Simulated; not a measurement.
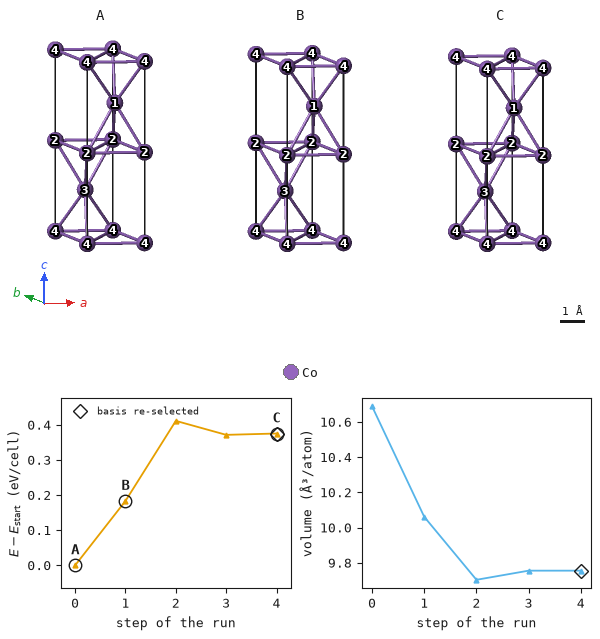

Frames of a relaxation of solid Co (set up in P6_3/mmc), marked on the history of the run. Style: ball-and-stick. Shown: the cell of the calculation, from a free direction.

The run lets cell and atoms move.

These are results of Kohn-Sham DFT of a periodic cell, PBE, built-in PAW, not measurements.

The input:
```yaml
crystal:
  lattice:
    - [2.4705617809, 0.0, 0.0]
    - [-1.2352808905, 2.1395692639, 0.0]
    - [0.0, 0.0, 8.0882338]
  atoms:
    - { symbol: Co, position: [0.6666666667, 0.3333333333, 0.75], spin: 2.0 }
    - { symbol: Co, position: [0.0, 0.0, 0.5], spin: 2.0 }
    - { symbol: Co, position: [0.3333333333, 0.6666666667, 0.25], spin: 2.0 }
    - { symbol: Co, position: [0.0, 0.0, 0.0], spin: 2.0 }
hamiltonian:
  xc: pbe
  pseudopotentials: { kind: paw }
magnetization:
  spin_polarized: true
kpoints:
  mp_grid: { grid: [12, 12, 4] }
scf:
  occupations: { method: fermi_dirac, width: 0.05 }
output:
  forces: true
  stress: true
  eigenvalues: true
  write_density: true
  write_potential: true
  elf: true
  volumetric_format: npy
relax:
  f_tol: 0.01
  max_steps: 40
  cell: { stress_tol: 0.05, p_target: 30.0 }
```

Command:
```bash
dft run input.yaml --threads 2 --pin off --max-ram 5632MiB --backend cpu --events-out ev --progress --plain --runs-dir out
```

What happens along the run?

Answer. After 3 accepted moves (4 points after the start) the energy has risen by 0.376 eV per cell of the calculation. With the target pressure of 30 GPa, the enthalpy E + pV changes by −0.323 eV per cell of the calculation. All forces vanish by symmetry, so only the cell relaxes. The pressure goes from 4.68 to 29.97 GPa. At 1 point the geometry stayed and the basis and grid were re-selected for the new cell (energy shift of 3.8 meV per cell of the calculation at most each time). No atom moves by more than 0.005 Å relative to the cell. The volume changes by −8.7 %, with a = b 2.471 → 2.404 Å (−2.7 %), c 8.088 → 7.797 Å (−3.6 %). Some distances before and after: Co1–Co2 2.475 → 2.393 Å, Co1–Co1 2.471 → 2.404 Å. The space group stays P6_3/mmc (No. 194). The run took 43 s on 2 threads of Arm Neoverse V2, with other jobs on the host, peak memory 0.46 GiB. Energy changes below include the shifts from bases selected anew. From step 0 to 1: volume −5.9 %, energy +0.184 eV per cell of the calculation. From step 1 to 4: volume −3.0 %, energy +0.192 eV per cell of the calculation.

```csv
step,"E − E(0), meV/atom","pressure, GPa","volume, Å³/atom",note
0,0.00,4.68,10.688,
1,45.88,20.25,10.061,
2,102.89,31.83,9.704,
3,92.93,29.98,9.756,
4,93.89,29.97,9.756,"same geometry, new basis"
```

Limits of the set-up: only the magnetic order of this start and cell was tried (total moment 6.1 μB per cell).
